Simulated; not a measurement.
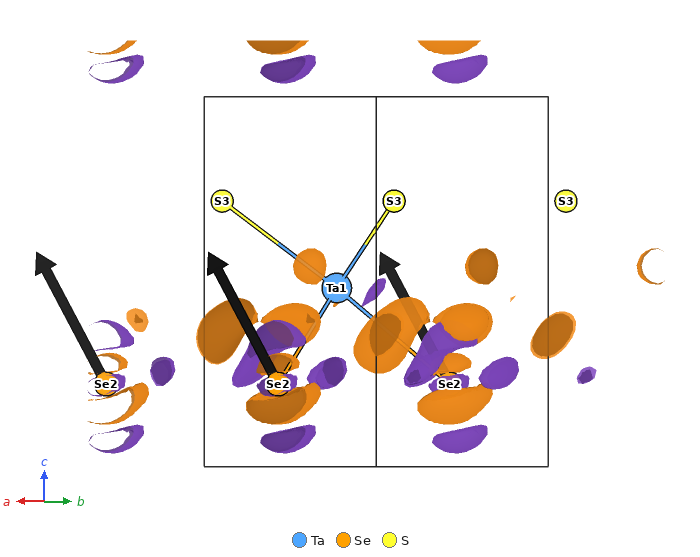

Figure. TaSeS. Se2 was moved by 0.05 Å roughly along [0 −1 1] in the axes of the cell drawn (arrow, not to scale). Change of the density less the rigid motion of the neutral atom's own density: orange surfaces at +0.003 and purple ones at −0.003 e/Å³, in the cell of the calculation (origin moved) seen along [110].

Space group P3m1. The cell comes from a database of computed structures, not from a measurement.

All numbers below come from an electronic-structure code, DFT PBE, scalar-relativistic, plane waves, PAW.

The plotted fields are those of the smooth pseudo-waves, so they aren't physical inside the PAW spheres.

> How do the electrons respond beyond following the atom?

About 0.03 e is rearranged in the cell. Outside the cores the largest gain, 0.013 e/Å³, lies 1.2 Å from a tantalum nucleus and 1.4 Å from a selenium one, and the largest loss lies at the edge of the masked core of Se.

> How much does the computed force on the atom change?

The force on it changes by 0.57 eV/Å along the move, against it: a stiffness of about 11 eV/Å² for this sublattice shift.

Run times: 100 s (moved atom) and 58 s (base cell), on 1 thread of Arm Neoverse N1 (shared host).
